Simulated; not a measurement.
# Ni: single-point calculation

The run: single-point calculation of Ni (1 atom in the cell). Method and program: DFT PBE, scalar-relativistic, plane waves, PAW, spin-polarised.

The structure derives from an entry of the Crystallography Open Database. Figures and captions count atoms from 1; the log counts them from 0 in places.

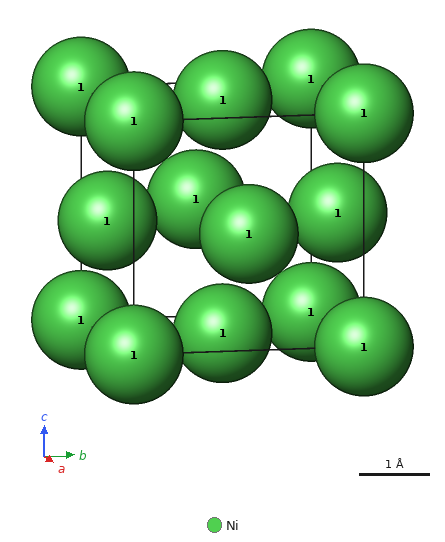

Fig. 1: The input geometry (spheres-only view of the cell 4 times as large as that of the calculation, set on its symmetry axes, seen slightly off an axis; atoms are numbered from 1 in the order of the input).

Summary:

| quantity | value |
| --- | --- |
| outcome | converged |
| space group (tolerance 0.01 Å) | Fm-3m (225) |
| electrons treated | 18 |
| free energy | −5839.6594 eV |
| Fermi energy | 20.428 eV |
| gap on the k-point mesh | none (metallic) |
| net moment of the cell | 0.62 μB |
| integrated absolute moment | 0.70 μB |
| pressure | 23.72 GPa |
| largest force (length of the vector) | under 0.001 eV/Å |
| hardware | 1 thread of Intel Xeon @ 2.90GHz (Ice Lake), 192 GiB of memory available, shared host |
| wall time | 9.7 s |
| peak memory | 0.37 GiB |

The cell is under a pressure of 24 GPa at this level, so it is not at its volume of zero pressure.

The input:
```yaml
crystal:
  lattice:
    - [0.0, 1.7047932038, 1.7047932038]
    - [1.7047932038, 0.0, 1.7047932038]
    - [1.7047932038, 1.7047932038, 0.0]
  atoms:
    - { symbol: Ni, position: [0.0, 0.0, 0.0], spin: 0.75 }
basis:
  ecutwfc: 420
kpoints:
  mp_grid: { grid: [20, 20, 20] }
hamiltonian:
  xc: pbe
scf:
  occupations: { method: gaussian, width: 0.1 }
output:
  forces: true
  stress: true
  eigenvalues: true
  populations: true
  write_density: true
  write_potential: true
  elf: true
  volumetric_format: npy
magnetization:
  spin_polarized: true
```

Command:
```bash
dft run input.yaml --threads 1 --pin off --max-ram 2560MiB --backend cpu --events-out ev --progress --plain --runs-dir out
```

What the program printed:
```
Engine: dft, x86_64-unknown-linux-gnu
Pseudopotentials: kind: paw
Pseudopotential: Ni, paw, valence charge 18, recommended cutoff 420 eV (normal), Ni.paw
Functional definition: PBE
  parameter kappa = 0.804
  parameter beta = 0.06672455060314922
  exchange = pbe_x(kappa = kappa, mu = beta*pi^2/3)
  correlation = pbe_c(beta = beta)
Crystal: 1 atoms, lattice volume = 9.909 Å³
Basis set: ecut = 420 eV, 181 PW (Γ), exchange–correlation on 36×36×36 points (8 copies of the dense FFT grid, shifted against one another)
Bands: 14, of which v1, the nominal top of the filled ones, is band 9 counted from 1 (8 counted from 0)
Symmetry: 48 space group operations
Space group: Fm-3m (ITA 225), of the structure as read, at distance tolerance 2.1e-5 Å
Magnetic group: BNS 225.116 (UNI 1618), of the structure as read, at distance tolerance 2.1e-5 Å
k-points: 256 of 8000
Non-local potential: Ni, projectors of the file, l = 0: 3, l = 1: 2, l = 2: 3, l = 3: 1
PAW form: soft (Blöchl's): semilocal exchange-correlation on the pseudo side does not see the compensation charge
PAW one-centre angular grid: Ni, 590 points (default); XC on 64 Gauss nodes
Initial density: superposition of atomic densities (chi_scale 0.1, normalization cell)
Starting moments: Σ|m| = 0.75 μB on 1 of 1 site
Initial wavefunctions: pseudopotential atomic-orbital guess
Functional: x = pbe(κ = 0.804, μ = 0.2195149727645171), c = pbe(β = 0.06672455060314922)
SCF iter   1: F=—  HF=-5838.875829 eV  |F-HF|=—  |Δ(HF+E_count)|=         —  Δρ=1.06e-1 (↑2.85e-2 ↓1.06e-1)  dr2=1.04e0  dr2_m=1.44e-1  M=0.838 μB ∫|m|=0.890 μB  β_m=0.30  ethr=3.10e-3  ⟨swp⟩=5.3  Hψ=37974  notcnv=0
Mixer restart at iter 1: flushing history
preconditioner: auto → none  [metal: Δε(μ)=0.003 eV  Ē_g=16.958 eV  σ=0.100 eV  W_gap=0.01  n_scr=0 (ndim 8)  ℏωp=37.3 eV  f_vac=0.000  D(μ)=1.37/eV (n_scr^D=14)]
SCF iter   2: F=—  HF=-5838.631739 eV  |F-HF|=—  |Δ(HF+E_count)|=   2.44e-1  Δρ=4.90e-2 (↑4.90e-2 ↓4.13e-2)  dr2=3.60e-1  dr2_m=5.62e-3  M=0.688 μB ∫|m|=0.744 μB  β_m=0.25  ethr=3.10e-3  ⟨swp⟩=3.1  Hψ=16693  notcnv=0  defer=268
SCF iter   3: F=—  HF=-5838.854405 eV  |F-HF|=—  |Δ(HF+E_count)|=   2.23e-1  Δρ=1.88e-2 (↑1.88e-2 ↓1.36e-2)  dr2=2.77e-2  dr2_m=5.11e-3  M=0.691 μB ∫|m|=0.752 μB  β_m=0.47  ethr=2.00e-3  ⟨swp⟩=2.6  Hψ=12341  notcnv=0  defer=270
SCF iter   4: F=—  HF=-5839.442822 eV  |F-HF|=—  |Δ(HF+E_count)|=   5.88e-1  Δρ=1.82e-2 (↑1.60e-2 ↓1.82e-2)  dr2=6.07e-2  dr2_m=9.57e-4  M=0.659 μB ∫|m|=0.728 μB  β_m=0.47  ethr=1.54e-4  ⟨swp⟩=2.6  Hψ=14190  notcnv=0  defer=281
SCF iter   5: F=—  HF=-5839.658473 eV  |F-HF|=—  |Δ(HF+E_count)|=   2.16e-1  Δρ=1.08e-2 (↑2.50e-3 ↓1.08e-2)  dr2=9.18e-3  dr2_m=2.46e-3  M=0.626 μB ∫|m|=0.707 μB  β_m=0.53  ethr=1.54e-4  ⟨swp⟩=2.3  Hψ=15017  notcnv=0  defer=274
SCF iter   6: F=—  HF=-5839.659030 eV  |F-HF|=—  |Δ(HF+E_count)|=   5.57e-4  Δρ=4.69e-3 (↑1.30e-3 ↓4.69e-3)  dr2=8.07e-4  dr2_m=7.58e-4  M=0.625 μB ∫|m|=0.706 μB  β_m=0.76  ethr=5.10e-5  ⟨swp⟩=1.0  Hψ=8568  notcnv=0  defer=276
SCF iter   7: F=—  HF=-5839.659396 eV  |F-HF|=—  |Δ(HF+E_count)|=   3.66e-4  Δρ=2.71e-3 (↑1.09e-3 ↓2.71e-3)  dr2=1.77e-4  dr2_m=3.20e-4  M=0.624 μB ∫|m|=0.705 μB  β_m=0.88  ethr=4.48e-6  ⟨swp⟩=1.5  Hψ=8259  notcnv=0  defer=279
SCF iter   8: F=—  HF=-5839.659399 eV  |F-HF|=—  |Δ(HF+E_count)|=   3.12e-6  Δρ=7.64e-4 (↑3.36e-4 ↓7.64e-4)  dr2=6.98e-5  dr2_m=4.79e-6  M=0.623 μB ∫|m|=0.704 μB  β_m=0.93  ethr=9.85e-7  ⟨swp⟩=2.1  Hψ=10036  notcnv=0  defer=283
SCF iter   9: F=—  HF=-5839.659424 eV  |F-HF|=—  |Δ(HF+E_count)|=   2.51e-5  Δρ=3.39e-4 (↑1.07e-4 ↓3.39e-4)  dr2=1.09e-5  dr2_m=1.40e-6  M=0.623 μB ∫|m|=0.704 μB  β_m=0.94  ethr=3.88e-7  ⟨swp⟩=1.6  Hψ=8568  notcnv=0  defer=281
SCF iter  10: F=—  HF=-5839.659424 eV  |F-HF|=—  |Δ(HF+E_count)|=   1.82e-8  Δρ=2.18e-5 (↑9.12e-6 ↓2.18e-5)  dr2=5.35e-8  dr2_m=3.77e-9  M=0.623 μB ∫|m|=0.704 μB  β_m=0.97  ethr=6.08e-8  ⟨swp⟩=2.1  Hψ=8933  notcnv=0  defer=280
SCF iter  11: F=—  HF=-5839.659424 eV  |F-HF|=—  |Δ(HF+E_count)|=   7.84e-9  Δρ=1.69e-6 (↑6.04e-7 ↓1.69e-6)  dr2=1.92e-10  dr2_m=5.77e-11  M=0.623 μB ∫|m|=0.704 μB  β_m=0.99  ethr=2.97e-10  ⟨swp⟩=2.3  Hψ=10791  notcnv=0  defer=280
SCF iter  12: F=-5839.659424 eV  HF=-5839.659424 eV  |F-HF|=2.69e-10  |Δ(HF+E_count)|=  3.57e-10  Δρ=1.53e-6 (↑9.14e-7 ↓1.53e-6)  dr2=3.32e-10  dr2_m=1.21e-11  M=0.623 μB ∫|m|=0.704 μB  ethr=1.07e-12  ⟨swp⟩=6.4  Hψ=36286  notcnv=0
SCF 1 converged in 12 iterations: F = -5839.659424 eV  dr2 = 3.32e-10
  greatest PAW one-centre occupation: 1.001 electrons in one spin orbital (limit 2), on the Ni atom at site 0 (counted from 0), in its partial waves of l = 1
```

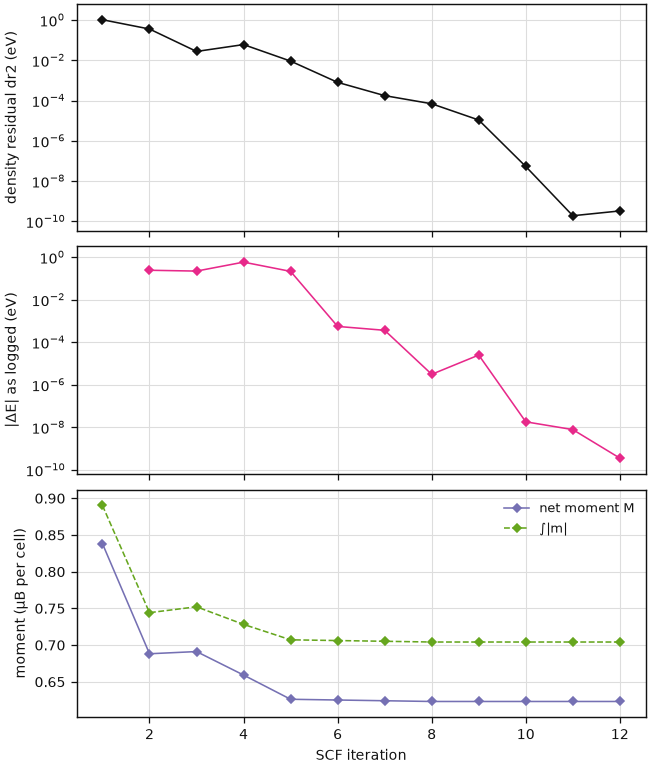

Fig. 2: Convergence of the self-consistent field: density residual dr2, size of the energy change and magnetic moment against the SCF iteration. The residual comes down, with one marked jump up, by a factor of about 2, at step 4. The net moment goes from 0.8 to 0.6 μB per cell.

```
SCF converged after 12 iterations
Magnetization: 0.6233 μB (9.3116 up, 8.6884 down)
Absolute magnetization: 0.7046 μB (∫|ρ↑−ρ↓|, with the PAW one-centre terms)
Spin contamination: 0.0057 ħ² per cell (⟨S²⟩ above its minimum at these occupations)
Per-site moments (μB) at R_I (Å): [(0.6584337054083474, 0.9945134388153689)]
Free energy (F): -5839.659424 eV
Harris-Foulkes:  -5839.659424 eV  (|F-HF|=2.69e-10)
Internal energy: -5839.651729 eV  (E = F + TS)
E sigma→0 (E₀):  -5839.655577 eV
Entropy (-TS):   -0.007696 eV (-7.696 meV/atom)
Fermi energy:    20.427650 eV
--- Per-component energies (eV) ---
  E_band       = -247.972921
  E_kinetic    = 284.134090
  E_local      = -3281.416591  (includes V_loc(G=0)·N_el)
  E_nonlocal   = 634.692489
  E_hartree    = 1374.317973
  E_xc         = -85.802961
  E_vxc        = -110.712921  (∫ρ·V_xc dr)
  E_paw        = -1628.744551  (= ΣΔE_a)
  E_vpaw       = -523.305321  (= ΣTr[D̂ρ^β])
  E_aug_tail   = 0.000753  (compensation charges beyond the density's cutoff)
  E_ewald      = -3136.832932
  E_smearing   = -0.007696  (= −TS)
  E_closure    = 0.000000  (closes the sum)
  Σ components = -5839.659424   (vs F -5839.659424, Δ=0.00e0)
--- Forces (eV/Å), atoms counted from 1 ---
  atom   1  Ni    -0.00000000     0.00000000     0.00000000
  max |Σ_I F_I| component: 3.49e-32 eV/Å
--- Stress (GPa, compression-positive) ---
       23.723528       0.000000       0.000000
        0.000000      23.723528      -0.000000
       -0.000000      -0.000000      23.723528
  P = ⅓ Tr σ = 23.7235 GPa (237.235 kbar)
--- Band table (eV; the first three rows and the last of 512) ---
  k-point 0 ↑: bands = ["-83.4235", "-43.6316", "-43.6316", "-43.6316", "10.6240", "17.7086", "17.7086", "17.7086", "19.0619", "19.0619", "44.6639", "49.3672", "49.3672", "49.3672"]
  k-point 1 ↑: bands = ["-83.4223", "-43.6393", "-43.6327", "-43.6327", "10.7292", "17.6783", "17.7342", "17.7342", "19.0505", "19.0505", "44.4239", "47.9043", "49.1177", "49.1177"]
  k-point 2 ↑: bands = ["-83.4186", "-43.6614", "-43.6358", "-43.6358", "11.0408", "17.5947", "17.8034", "17.8034", "19.0238", "19.0238", "43.2220", "46.3655", "48.6064", "48.6064"]
  k-point 255 ↓: bands = ["-82.5224", "-43.0268", "-43.0268", "-42.9379", "16.4911", "17.5523", "17.5523", "19.5399", "20.8729", "28.8444", "28.8444", "31.1610", "32.6332", "52.0834"]
--- Löwdin populations: 1 site ---
  site symbol       q [e]    m [muB]
     0     Ni     17.7805     0.6506
  spilling = 0.012194 (of n_electrons = 18.000000)
```

File populations.tsv:
```
# site	symbol	l	j	q_up	q_dn
# orbitals = lowdin
# n_electrons = 18.000000
# spilling = 0.012194
0	Ni	0_3S	-	0.997416	0.997497
0	Ni	0_4S	-	0.469232	0.479790
0	Ni	1_3P	-	2.998871	2.998835
0	Ni	2_3D	-	4.750033	4.088830
```

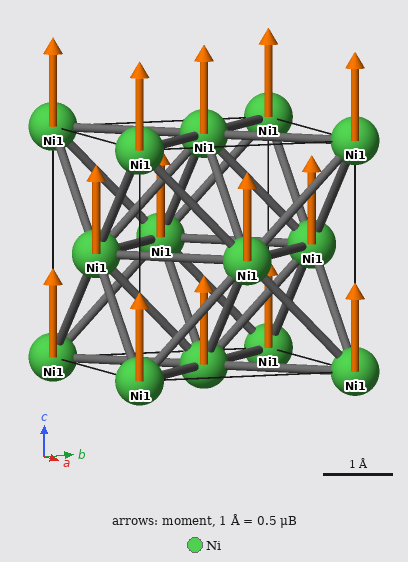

Fig. 3: Magnetic moments of the sites as orange arrows (ball-and-stick view of the cell 4 times as large as that of the calculation, set on its symmetry axes, seen slightly off an axis; atoms are numbered from 1 in the order of the input); small moments hardly show. The run is collinear, so the axis drawn is arbitrary. Site moments: Ni1 (0.66 μB). They are counted near the atoms and needn't add up to the moment of the cell.

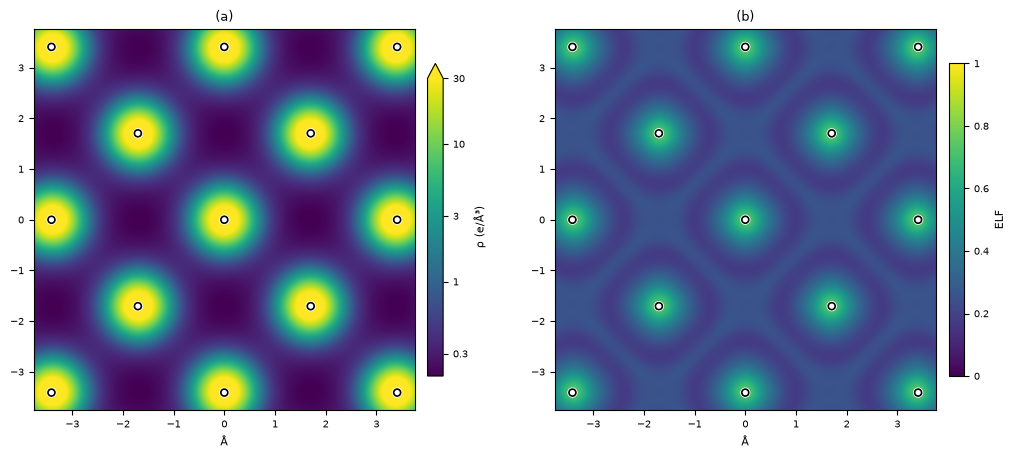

Fig. 4: (a) valence pseudo-density; (b) ELF on the (010) plane of the conventional cell. Circles mark the nuclei in the plane (Ni). The plane passes through Ni nuclei. Ni–Ni (2.41 Å): ρ is about 0.37 e/Å³ halfway; the ELF is about 0.25 at the midpoint (no shared electron pair). Away from the nuclei the density in this plane falls to 0.21 e/Å³ at its lowest. The strong features right at Ni lie inside the PAW spheres (semicore, d or f shells) and say nothing about bonding. The plotted fields are those of the smooth pseudo-waves, so they aren't physical inside the PAW spheres.

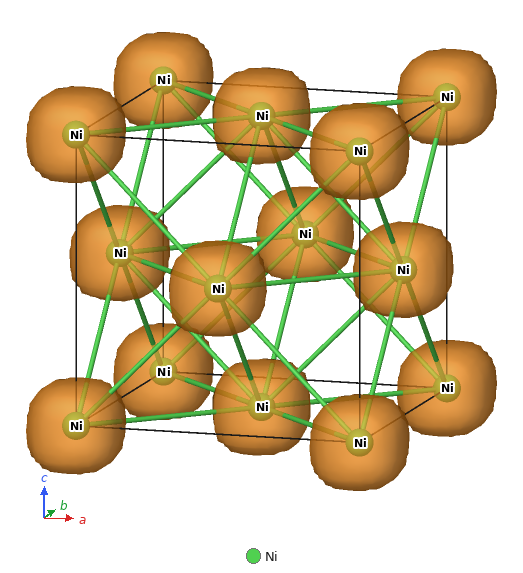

Fig. 5: Isosurface of the spin density (up minus down) at +0.2 e/Å³ (orange), seen slightly off an axis. Sticks mark near contacts. The outline is the cell set on symmetry axes. The cell of the calculation (1 atoms) carries 0.6 μB net.
